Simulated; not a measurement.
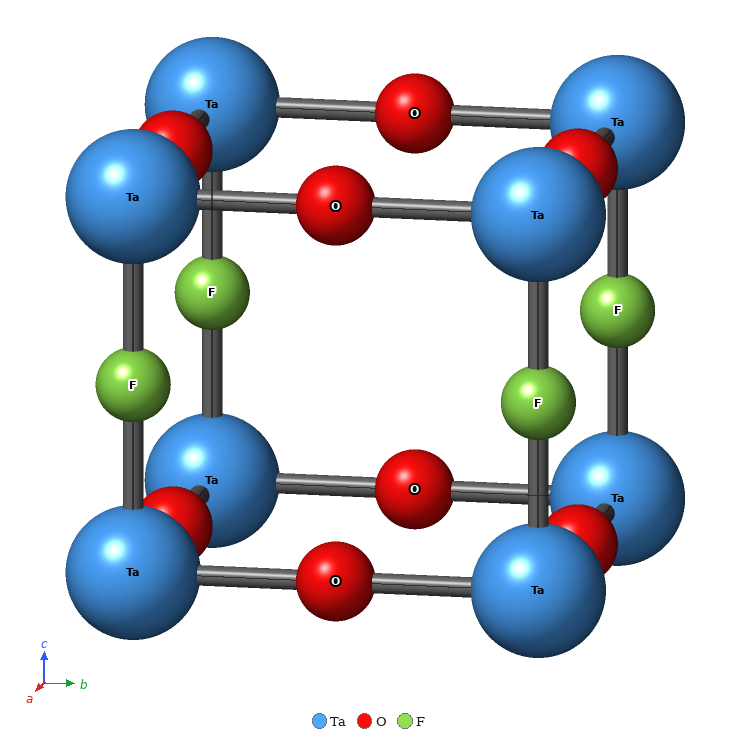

This ball-and-stick model is shown slightly off an axis. The conventional unit cell is drawn as a box.

Cell dimensions are a = 4.045 Å, b = 4.045 Å, c = 3.780 Å, α = 90.00°, β = 90.00°, γ = 90.00°.

### Work out the formula from the picture.

TaO2F. The cell holds 1 Ta, 2 O, 1 F, counting shared atoms by their share.

### Identify the space group.

P4/mmm (No. 123), with Ta on 1a, O on 2f and F on 1b.

### Describe the coordination of O.

Each O has two Ta in a linear arrangement at about 2.0 Å.

### What is the topology of the bonding, in broad terms?

The bonds build a three-dimensional framework.

It goes back to a structure listed in the Materials Project. The cell was then strained or its atoms displaced on purpose. A calculation with the program used it as input.

The PBE single point behind this (4 atoms in its input) needed 5.4 s (wall time) on one thread (processor not recorded). The program was a development build.
